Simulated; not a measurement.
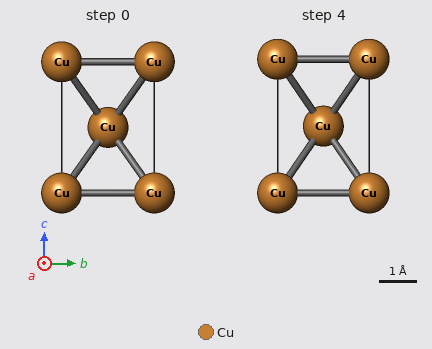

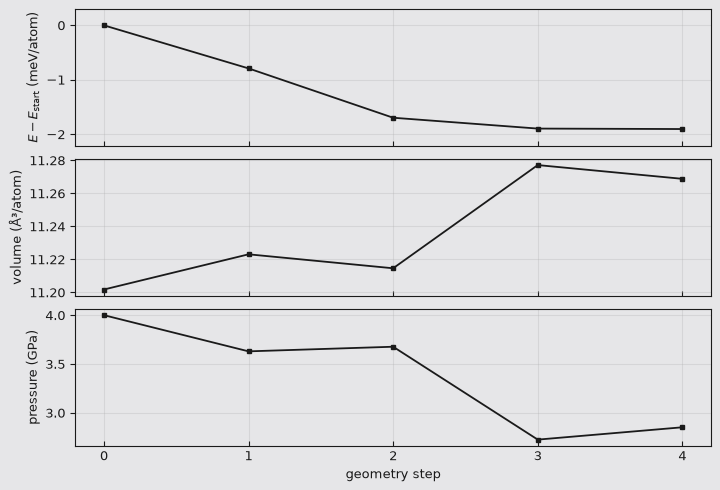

First and last geometry of a relaxation of crystalline Cu (set up in Immm), with the history of the run. Style: ball-and-stick. Shown: the cell of the calculation, along the a axis.

Case: uniaxial strain along a of -4.0 %; b, c and atoms relaxed.

The calculation used DFT r2SCAN, scalar-relativistic, plane waves, PAW. Set-up: plane-wave cutoff 500 eV; k-point mesh 20 × 20 × 14; occupations gaussian; smearing width 0.1 eV; no spin polarisation; cell relaxed at fixed a, angles; force threshold 0.008 eV/Å; at most 40 steps.

### Did the run converge, and what did it change?

The run was cut off at its time limit before it had confirmed the relaxation, so the last structure need not be the relaxed one. Over 4 geometry steps the energy falls by 1.9 meV per atom. All forces vanish by symmetry, so only the cell relaxes. Pressure: 4.00 GPa at the start and 2.85 GPa at the end. The atoms keep their places relative to the cell (all moves are under 0.005 Å). Cell: a unchanged at 2.428 Å, b 2.554 → 2.520 Å (−1.3 %), c 3.612 → 3.683 Å (+2.0 %). Volume +0.6 %. Near-neighbour distances that change, for instance: Cu–Cu 2.554 → 2.520 Å, Cu–Cu 2.523 → 2.540 Å. The space group stays Immm (No. 71). The run took 6.5 min on 1 thread of Arm Neoverse V2, with other jobs on the host, peak memory 0.77 GiB.
